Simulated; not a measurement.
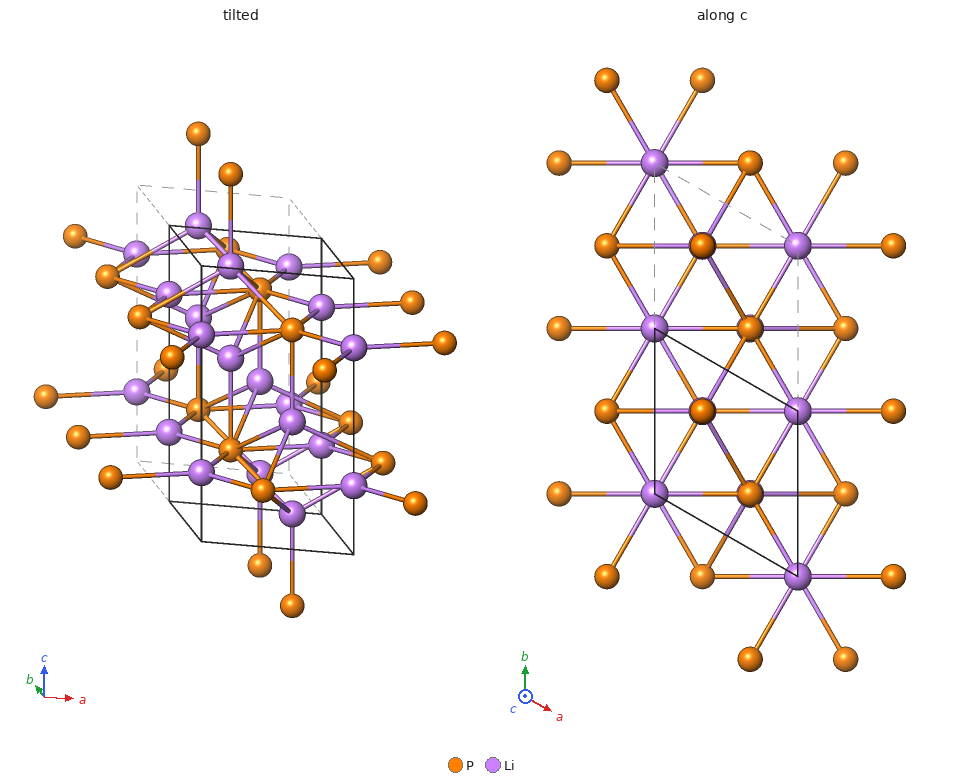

The figure gives a ball-and-stick picture of the atoms, viewed slightly off an axis and along the c axis. The picture spans 1×2×1 cells, one conventional unit cell being drawn with solid lines. A few atoms beyond the faces are included.

Give a description of the structure.

The material is Li$_{3}$P. Space group: P6_3/mmc (No. 194). Lattice: primitive hexagonal. Cell content 6 Li, 2 P; Z = 2. Around each P lie eleven Li. The bonds build a three-dimensional framework.

The picture shows a structure as deposited in the Crystallography Open Database, scaled to 103.8 % of the listed volume; the geometry isn't optimised. The program was used for an electronic-structure calculation on it.

Run time: the run behind this (8 atoms in its input) took 74 s (wall time) on one thread (processor not recorded). The program was a development build.
